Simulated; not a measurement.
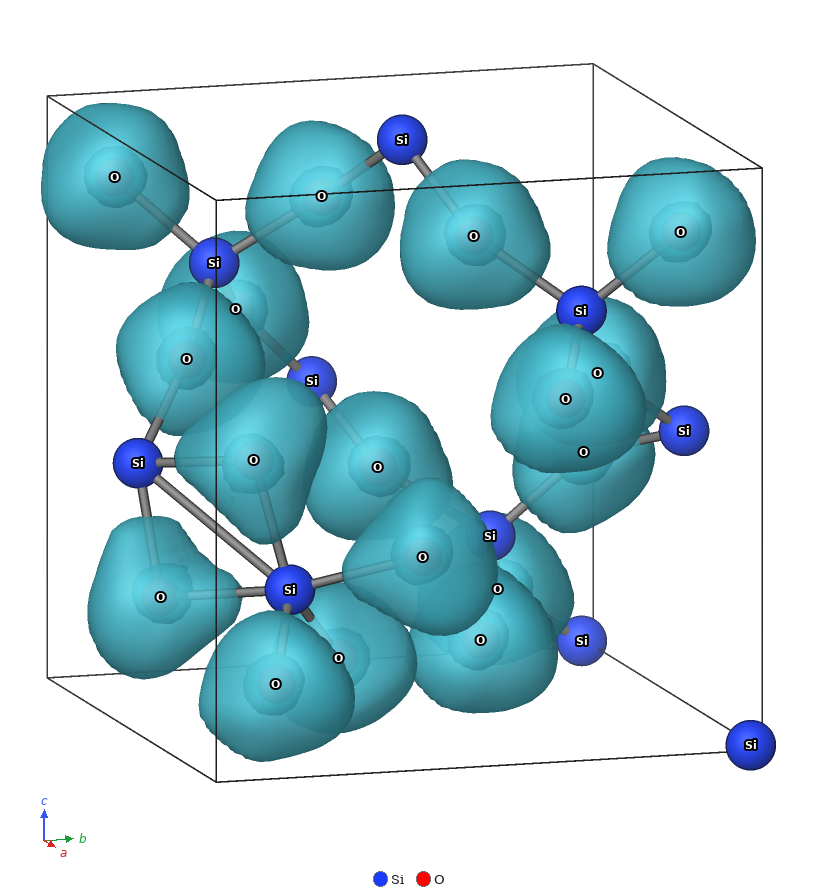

*Si8O17 (cell charge −2, with a compensating background) (cell with a defect). Isosurface of the ELF at 0.7 (cyan), seen slightly off an axis. Only the valence region is drawn (cores and ρ < 0.01 e/Å³ removed). Sticks mark near contacts.*

Computed with DFT PBE, scalar-relativistic, plane waves, PAW.

In a PAW calculation such maps are meaningful between the atoms, not at the nuclei.

Question: Identify the bonds, lone pairs and shells in this picture.

Answer: The surface consists of 17 regions on O in which the atom's valence shell and bonds are merged, counted in one cell of 25 atoms. Regions shared between cells count once.

Values along some short contacts:
Si–O (1.58 Å): the ELF peaks at about 0.85 between the atoms, as expected for a short, strongly polar bond. Si–Si (2.56 Å): the ELF is about 0.15 at the midpoint (no shared electron pair shows on this line).

Question: Does the calculation give a band gap?

Answer: It is gapped, with a Kohn–Sham gap of 4.8 eV at the computed k-points (the band edges may lie off the mesh, which would make the gap smaller).

Timing: the PBE relaxation behind this (25 atoms in its input) took 42 s (wall time) on 4 threads of Arm Neoverse V1, with a peak memory of 0.88 GiB. Launch command: `dft run input.yaml --threads 4 --pin off --max-ram 10240MiB --backend cpu --events-out ev --progress --plain --runs-dir out`. The host was shared, and the program was a development build.
